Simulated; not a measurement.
Consider CrFeCoNi.

Space group Pm; spin-polarised. Net moment 2.4 μB in the 8-atom cell of the calculation; not all magnetic orders were tried. The cell comes from a database of computed structures, not from a measurement.

```xyz
8
Lattice="4.3705 0.0000 0.0000 0.0000 4.0126 0.0000 -0.0325 0.0000 5.0401" Properties=species:S:1:pos:R:3 pbc="T T T"
Cr    1.3110    0.0000    1.8836
Cr    2.7233    2.0063    4.4158
Fe    0.5751    2.0063    3.1148
Fe    3.4478    0.0000    3.1415
Co    2.7739    2.0063    1.8606
Co    0.5675    2.0063    0.6051
Ni    3.5020    0.0000    0.6340
Ni    1.2691    0.0000    4.4149
```

All numbers below come from DFT PBE, scalar-relativistic, plane waves, PAW.

Q: What makes up the frontier states of this crystal?

A: The calculation finds no gap at the Fermi level.
The states at the Fermi level: Cr 3d (30 %), Co 3d (30 %) and Fe 3d (20 %) by Löwdin projection on a minimal orbital set; in space Co about 30 %, Cr about 25 %, Fe about 25 % and Ni about 20 %.

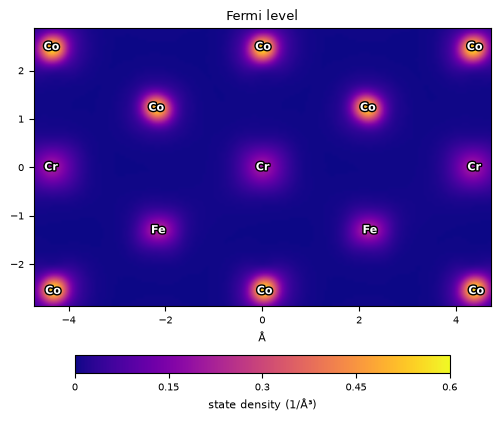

Computed densities of these states (window −0.25 to +0.25 eV about the Fermi level) on the (010) plane of the conventional cell.

In a PAW calculation such maps are meaningful between the atoms, not at the nuclei.

Run time: 8.3 min on 2 threads of Arm Neoverse N1, with other jobs on the host, peak memory 1.7 GiB.
